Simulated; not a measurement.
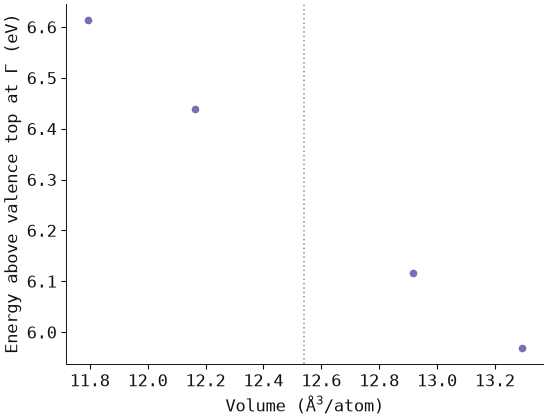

Lowest conduction level at Γ, counted from the valence-band top at Γ. One run is left out (dotted line).

System: rocksalt NaF, space group Fm-3m (No. 225), 2 atoms in the primitive cell. The cell is scaled uniformly. Method: PBE, built-in PAW set, no spin polarisation, no spin-orbit coupling, 10×10×10 k mesh, 420 eV cutoff, Fermi-Dirac smearing of 0.02 eV.

```
       volume  Γ (eV)  pressure (GPa)
11.79 Å³/atom    6.61             5.4
12.16 Å³/atom    6.44             3.4
12.92 Å³/atom    6.12             0.2
13.29 Å³/atom    5.97            −1.0
```

Estimate the values at 12.54 Å³/atom.

Answer. A fit through the other points against the logarithm of the volume gives 6.28 eV at Γ (a straight line). The run itself gives 6.27 eV, within 0.01 eV of the estimate.

LDA, GGA and most meta-GGA functionals understate gaps.

Timing: 5 timed runs behind this (inputs of 2 atoms) took 2.4 to 11 s of wall time each (median 3.4 s), on one thread (processor not recorded). The program was a development build.
